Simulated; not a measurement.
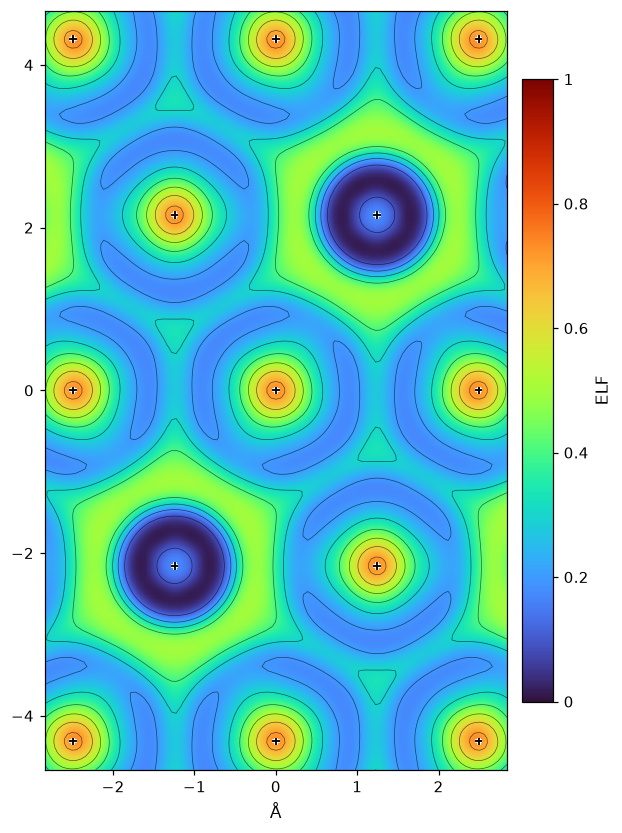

The ELF on a plane through atoms (crosses mark nuclei in the plane).

Theory: Kohn-Sham DFT of a periodic cell, PBE, built-in PAW.

Candidates:
A. Nb2N, a = 3.13 Å, b = 3.16 Å, c = 4.86 Å, α = 90.00°, β = 90.00°, γ = 119.14°. Space group P-1; a cell that goes back to a database of computed crystals (as listed there, or changed since), not necessarily the ambient phase; computed pressure about −3 GPa in this cell.
B. AlNi3, a = 3.52 Å, b = 3.52 Å, c = 3.52 Å, α = 90.00°, β = 90.00°, γ = 90.00°. Space group Pm-3m; a cell that goes back to a database of computed crystals (as listed there, or changed since), not necessarily the ambient phase; computed pressure about 7 GPa in this cell; spin-polarised.
C. NaCoO2, a = 2.88 Å, b = 2.88 Å, c = 15.44 Å, α = 90.00°, β = 90.00°, γ = 120.00°. Space group R-3m; a cell that goes back to a database of computed crystals (as listed there, or changed since), not necessarily the ambient phase; computed pressure about 6 GPa in this cell; the program warned that a starting moment wasn't kept; spin-polarised, but the moments vanished.

Q: Which candidate gave the map?

A: Candidate B: AlNi3 on the (111) plane of the conventional cell, which holds Ni and Al. Ni–Ni (2.49 Å): the ELF is about 0.30 at the midpoint: no shared electron pair shows on this line. Al–Ni (2.49 Å): the ELF is about 0.35 at the midpoint.

Time and hardware: 3 timed runs behind this (PBE single point; inputs of 3 to 4 atoms) needed 3.7 to 15 s of wall time each, on 2 threads of various Arm Neoverse and Intel Xeon processors. Launch command: `dft run input.yaml --threads 2 --pin off --max-ram 5632MiB --backend cpu --events-out ev --progress --plain --runs-dir out`. The hosts were shared, so the times are rough. The program was a development build.
